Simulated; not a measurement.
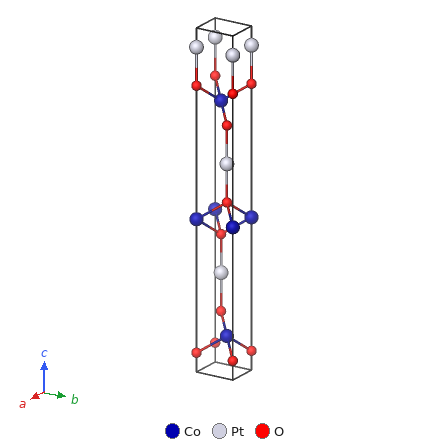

System: CoPtO₂, space group R-3m (No. 166). The picture shows the cell.

Structure:
```xyz
12
Lattice="-1.4289 -2.4749 0.0000 1.4289 -2.4749 0.0000 0.0000 0.0000 17.8999" Properties=species:S:1:pos:R:3 pbc="T T T"
Co    0.0000   -4.9497    7.9475
Co    0.0000   -1.6499   13.9142
Co    0.0000   -3.2998    1.9809
Pt    1.4289   -2.4749   16.8975
Pt    0.0000   -1.6499    4.9642
Pt    0.0000   -3.2998   10.9308
O     0.0000   -4.9497   14.8931
O     0.0000   -1.6499    2.9599
O     0.0000   -3.2998    8.9265
O     0.0000   -4.9497    1.0019
O     0.0000   -1.6499    6.9685
O     0.0000   -3.2998   12.9352
```

Method: rigid opening of a crystal across a plane by lengthening cell vector c along the normal, one cut a cell, unrelaxed, by plane-wave density functional theory with PAW datasets, free energies less that of the undisturbed cell; scalar-relativistic. Level: PBE+U, no spin polarisation.

wave cutoff 420 eV; k mesh 19×19×3; occupations Gaussian; smearing width 0.15 eV; k shift (0, 0, 0) (mesh steps); start relaxed; height of the cut 0 (fraction of cell vector c).

Describe the result: the separation energy and traction against opening. The opening takes the values 0.0, 0.5, 1.0, 3.0 Å.

The separation energy rises from 0.0 mJ/m² at opening 0.0 Å to 4732.2 mJ/m² at 3.0 Å. The traction goes from −0.24 GPa at opening 0.0 Å to 1.09 GPa at 3.0 Å, not monotonically, with a high of 39.87 GPa at 0.5 Å.

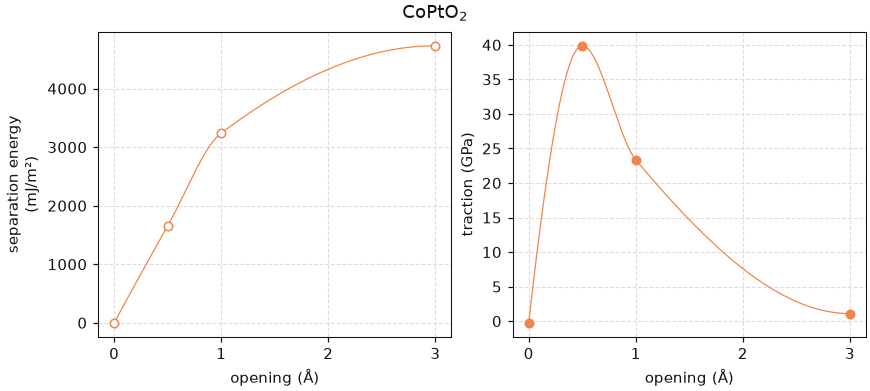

Limits of the calculation: bands overlap; no spin polarisation, a magnetic state may lie lower.

Run times: 4 of the runs behind this (PBE+U single point; inputs of 12 atoms) took 80 s to 3.8 min of wall time each, on 2 threads of Intel Xeon Platinum 8259CL (Skylake/Cascade Lake). Launch command: `dft run input.yaml --threads 2 --pin off --max-ram 5120MiB --backend cpu --events-out ev --progress --plain --runs-dir out`. The hosts were shared, so the times are rough. The program was a development build.
